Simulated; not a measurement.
The input:

```yaml
crystal:
  lattice:
    - [3.49446173, 0.0, 0.0]
    - [0.0, 3.49446173, 0.0]
    - [0.0, 0.0, 6.11629389]
  atoms:
    - { symbol: Pt, position: [0.0, 0.5, 0.0] }
    - { symbol: Pt, position: [0.5, 0.0, 0.5] }
    - { symbol: S, position: [0.0, 0.0, 0.25] }
    - { symbol: S, position: [0.0, 0.0, 0.75] }
hamiltonian:
  xc: lda
  pseudopotentials: { kind: paw_fr }
magnetization:
  noncollinear: true
  spin_orbit: true
kpoints:
  mp_grid: { grid: [6, 6, 4] }
  band_path:
    path:
      - [[0.0, 0.0, 0.0], [0.0, 0.5, 0.0], [0.5, 0.5, 0.0], [0.0, 0.0, 0.0], [0.0, 0.0, 0.5], [0.0, 0.5, 0.5], [0.5, 0.5, 0.5], [0.0, 0.0, 0.5]]
      - [[0.0, 0.5, 0.0], [0.0, 0.5, 0.5]]
      - [[0.5, 0.5, 0.0], [0.5, 0.5, 0.5]]
    npoints: 14
scf:
  occupations: { method: fermi_dirac, width: 0.05 }
  n_extra_bands: 10
output:
  forces: true
  stress: true
  eigenvalues: true
  fatbands: true
  write_density: true
  write_potential: true
  elf: true
  volumetric_format: npy
```

System: PtS, space group P4_2/mmc (No. 131), 4 atoms in the cell.

Computed with an electronic-structure code: LDA, built-in PAW, spin-orbit coupling, no magnetisation, 6×6×4 k mesh, 420 eV cutoff.

What will the band structure look like? The path is Γ–X–M–Γ–Z–R–A–Z|X–R|M–A.

A semiconductor. The gap along this path is 0.32 eV and direct: both edges lie at M. The top valence band spans 1.7 eV and the lowest conduction band 2.7 eV. The direct gaps are 1.77 eV at Z, 1.81 eV at A and 0.32 eV at M.

The PAW data sets were made with another functional. LDA, GGA and most meta-GGA functionals understate gaps. The cell is at −6 GPa in this functional. The cell comes from a database of computed structures, and whether it is the stable form of this composition wasn't checked.

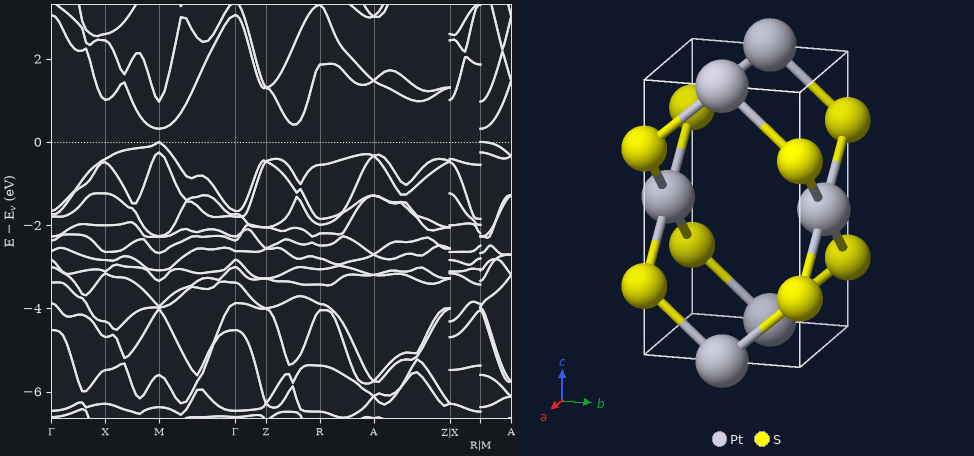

Band structure, beside the structure. Energies are counted from the top of the valence band.

Time and hardware: a run of the LDA band structure with spin-orbit coupling behind this (4 atoms in its input) took 90 s of wall time on one thread of Intel Xeon at 2.3 GHz, with a peak memory of 0.83 GiB. Command: `dft run input.yaml --threads 1 --pin off --max-ram 3584MiB --backend cpu --events-out ev --progress --plain --runs-dir out`. The host was shared, so the time is rough. The program was a development build.
